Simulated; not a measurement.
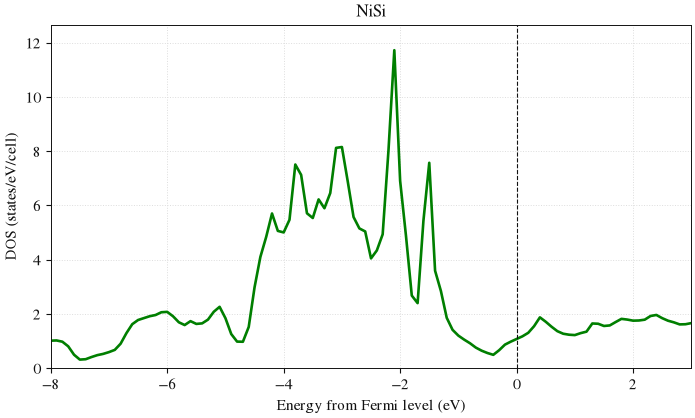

Density of states. Energies are counted from the Fermi level.

System: NiSi, space group Pmmn, 4 atoms in the cell; a = 2.94 Å, b = 3.28 Å, c = 4.68 Å, α = 90.00°, β = 90.00°, γ = 90.00°.

Level of theory: PBEsol, built-in PAW, collinear spin, ferromagnetic start that ends with little or no moment, no spin-orbit coupling, 9×8×6 k mesh in the self-consistent step, 420 eV cutoff, Fermi-Dirac smearing of 0.05 eV.

Metal or insulator, and how many states lie at the Fermi level?

Answer. It is a metal. The density of states is about 1.1 per eV and cell at the Fermi level (mean within 0.1 eV) and changes fast nearby: within 0.3 eV it runs from 0.66 to 1.5 per eV and cell.

The density of states comes from the program's own step for it, whose mesh and broadening can differ from those of the self-consistent step. The PAW data sets were made with another functional. The cell is a database's computed one.

Time and hardware: the run behind this (4 atoms in its input) needed 21 s of wall time on 2 threads of Arm Neoverse V1, with a peak memory of 0.56 GiB. The host was shared, so the time is rough. The program was a development build.
